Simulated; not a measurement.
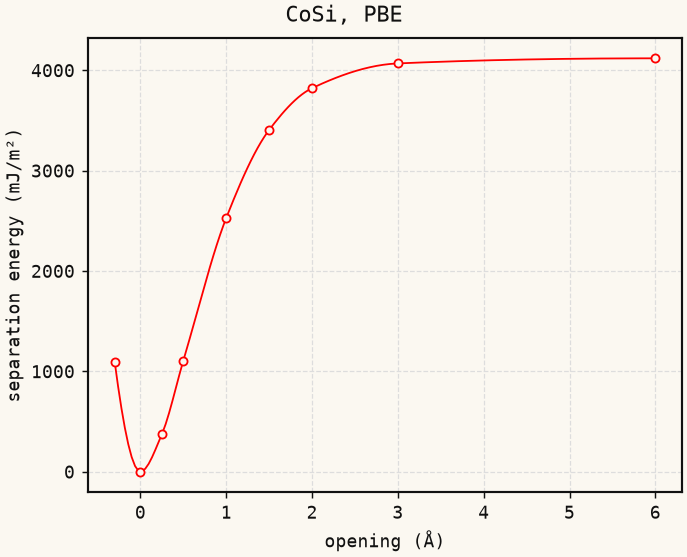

Figure. Separation energy against opening for CoSi, space group P2_13 (No. 198).

The energy levels off at about 4120 mJ/m², the work of separating the two rigid halves, or 2060 mJ/m² for each new face on average. The energy rises on both sides of the starting structure, which is therefore the lowest of these points. The separation energy is 1097.3 mJ/m² at opening −0.30 Å and 4118.8 mJ/m² at 6.00 Å; the lowest computed point is at opening 0.00 Å (0.0 mJ/m²), in a single well. The greatest sampled traction is 31.3 GPa. The opening at greatest traction is 0.5 Å.

Computed with an electronic-structure code: rigid opening of a crystal across a plane by lengthening cell vector c along the normal, one cut a cell, unrelaxed, by plane-wave density functional theory with PAW datasets, free energies less that of the undisturbed cell; scalar-relativistic. Level: PBE, no spin polarisation.

```
          setting                          value
      wave cutoff                         420 eV
           k mesh                          9×9×5
      occupations                       Gaussian
   smearing width                        0.15 eV
          k shift         (0, 0, 0) (mesh steps)
            start                        relaxed
height of the cut  0 (fraction of cell vector c)
```

The given structure:
```yaml
crystal:
  lattice:
    - [0.00000, -4.43085, 0.00000]
    - [0.00000, 0.00000, -4.43085]
    - [8.86170, 0.00000, 0.00000]
  atoms:
    - { symbol: Co, position: [0.85498, 0.85498, 0.82251] }
    - { symbol: Co, position: [0.85498, 0.85498, 0.32251] }
    - { symbol: Co, position: [0.14502, 0.35498, 0.92749] }
    - { symbol: Co, position: [0.14502, 0.35498, 0.42749] }
    - { symbol: Co, position: [0.64502, 0.14502, 0.07251] }
    - { symbol: Co, position: [0.64502, 0.14502, 0.57251] }
    - { symbol: Co, position: [0.35498, 0.64502, 0.17749] }
    - { symbol: Co, position: [0.35498, 0.64502, 0.67749] }
    - { symbol: Si, position: [0.15684, 0.15684, 0.17158] }
    - { symbol: Si, position: [0.15684, 0.15684, 0.67158] }
    - { symbol: Si, position: [0.84316, 0.65684, 0.07842] }
    - { symbol: Si, position: [0.84316, 0.65684, 0.57842] }
    - { symbol: Si, position: [0.34316, 0.84316, 0.92158] }
    - { symbol: Si, position: [0.34316, 0.84316, 0.42158] }
    - { symbol: Si, position: [0.65684, 0.34316, 0.82842] }
    - { symbol: Si, position: [0.65684, 0.34316, 0.32842] }
```

Caveats: no spin polarisation, a magnetic state may lie lower.

Timing: 9 of the runs behind this (PBE single point; inputs of 16 atoms) took 51 s to 1.7 min of wall time each (median 72 s), on 2 threads of Intel Xeon 6975P-C (Granite Rapids). Launch command: `dft run input.yaml --threads 2 --pin off --max-ram 5120MiB --backend cpu --events-out ev --progress --plain --runs-dir out`. The hosts were shared, and the program was a development build.
